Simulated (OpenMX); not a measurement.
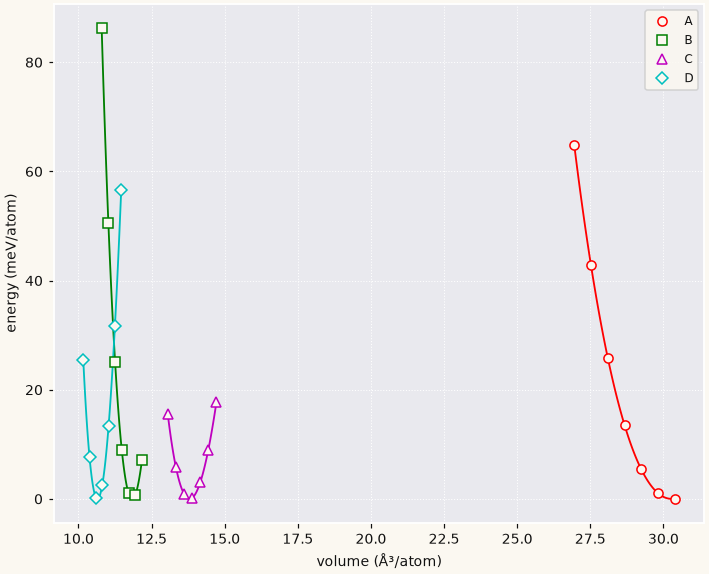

The picture above shows the energy against volume, with one curve for each compound, for CaO, HfN, PbSe and TaN (all in space group Fm-3m (No. 225)). The labels are replaced by letters.

Method: DFT in numerical atomic orbitals with pseudopotentials, no spin polarisation; energies at scaled volumes of the given cell, shape and fractions fixed, counted from the fit's minimum, third-order Birch-Murnaghan fit (OpenMX 3.8.5). Level: PBE.

- occupations: Fermi–Dirac
- smearing width: 0.05 eV
- potentials: OpenMX 2013 PBE set

Question: Which letter stands for which compound?

Answer: A: PbSe; B: HfN; C: CaO; D: TaN.

Keep in mind: few d functions beyond semicore (PbSe); the fit and the printed pressures may not fully agree, or the minimum may lie near the end of the range (PbSe); spin-orbit coupling left out, heavy elements (PbSe).

Timing: 28 of the runs behind this (PBE single point; inputs of 2 atoms) took 64 s to 7.8 min of wall time each (median 2.5 min), on one thread of various AMD EPYC, Arm Neoverse and Intel Xeon processors. The hosts were shared with other jobs.
